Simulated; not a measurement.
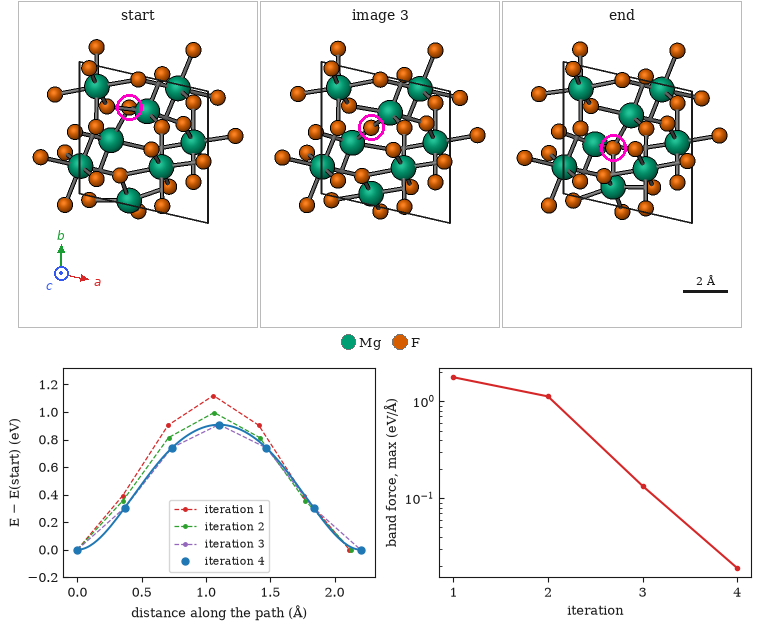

NEB run on a defect cell of composition Mg8F15 (cell charge +1) with an F vacancy (23 atoms in the cell). Images are numbered from 0 (start) to 6 (end). The plot follows the band through its iterations. Style: ball-and-stick. Shown: the reduced simulation cell (origin moved), along the c axis. The moving atom is ringed, with any periodic copies. Lengths and directions refer to the drawn axes. Bonds to atoms that aren't drawn are left out.

Method: DFT PBE, scalar-relativistic, plane waves, PAW. Run with plane-wave cutoff 420 eV; k-point mesh 4 × 4 × 4; Gaussian smearing 0.05 eV; 5 movable images; no climbing image; force threshold 0.05 eV/Å; iteration limit 60.

**Judge this run.**

The run is converged, with reservations. The band converged in 4 iterations. The largest component of the band force went from 1.8 to 0.019 eV/Å. No image climbed, so unless symmetry puts the highest image on the saddle point, the true maximum along this path can be higher. The first iteration put the highest image at 1.12 eV. The barrier is about 0.91 eV in both directions, with image 3 at the top; the ends have the same energy.

Limits of the set-up: the periodic images lie only 6.6 Å apart, so the values are limited by the cell's size; the cell is charged, on a uniform background, and energies carry no finite-size correction.

The run took 11 min on 4 threads of Arm Neoverse V2, on a shared host, peak memory 3.6 GiB.
